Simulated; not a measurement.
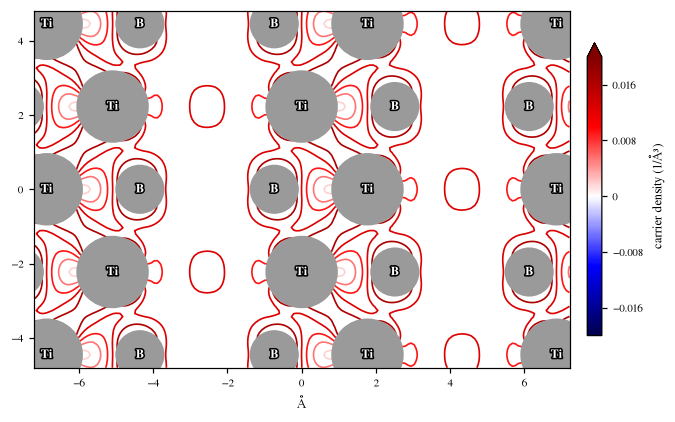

Ti$_{3}$B$_{4}$. Where the hole sits when 0.2 electron is taken from the 7-atom cell of the calculation (uniform compensating background, atoms fixed); the change of density for each carrier, counted positive where the carrier is: a map on the (11̄0) plane of the conventional cell, with grey discs over the atomic cores. Cores are masked to 1.0 Å (Ti) and 0.7 Å (B).

Space group Immm. The cell comes from a database of computed structures, not from a measurement.

The calculation used DFT PBE, scalar-relativistic, plane waves, PAW.

In a PAW calculation such maps are meaningful between the atoms, not at the nuclei.

> Where does the doped charge go?

The hole is spread through the whole cell, and no element is preferred much beyond its share of the volume, though the map shows lobes and thin regions outside the cores.
- Over the whole cell, outside the cores, it is densest at the edge of the masked core of B.
- The counter-flow of charge adds up to under 0.1 e for each carrier.
- These are shares of the net change, screening included; the states that take the carrier can be more concentrated.

Run times: 100 s (hole) and 110 s (base cell), on 2 threads of Arm Neoverse N1, with other jobs on the host.
